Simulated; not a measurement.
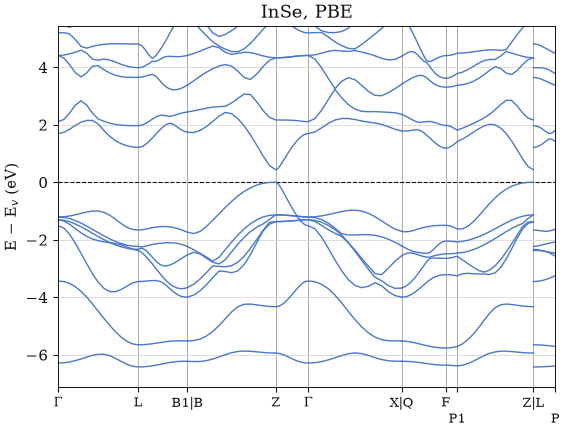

Band structure of InSe, space group R3m (No. 160), 4 atoms in the primitive cell (a = 4.000 Å, c = 25.320 Å (hexagonal axes)). PBE, NC, no spin polarisation, no spin-orbit coupling, 8×8×8 k mesh, 1170 eV cutoff. Energies are counted from the top of the valence band.

The material is gapped. The gap along this path is 0.43 eV and direct: both edges lie at Z. The top valence level at Z is a single band, not degenerate (spin aside). The top valence band spans 1.8 eV and the lowest conduction band 2.0 eV. The direct gaps are 3.04 eV at P1, 2.69 eV at F and 2.90 eV at Γ.

Spin-orbit coupling is left out, which matters for In and Se. LDA, GGA and most meta-GGA functionals understate gaps. In reduced coordinates of the cell that was run, L is (0.5, 0, 0), B1 is (0.5, 0.179, −0.179), B is (0.821, 0.5, 0.179), Z is (0.5, 0.5, 0.5), X is (0.34, 0, −0.34), Q is (0.66, 0.34, 0), F is (0.5, 0.5, 0), P1 is (0.66, 0.66, 0.179) and P is (0.821, 0.34, 0.34).

The PBE band structure behind this (4 atoms in its input) took 93 s on 2 threads of Arm Neoverse V2, with a peak memory of 1.5 GiB. The command was `dft run input.yaml --threads 2 --pin off --max-ram 5120MiB --backend cpu --events-out ev --progress --plain --runs-dir out`. The host was shared with other jobs. The program was a development build.
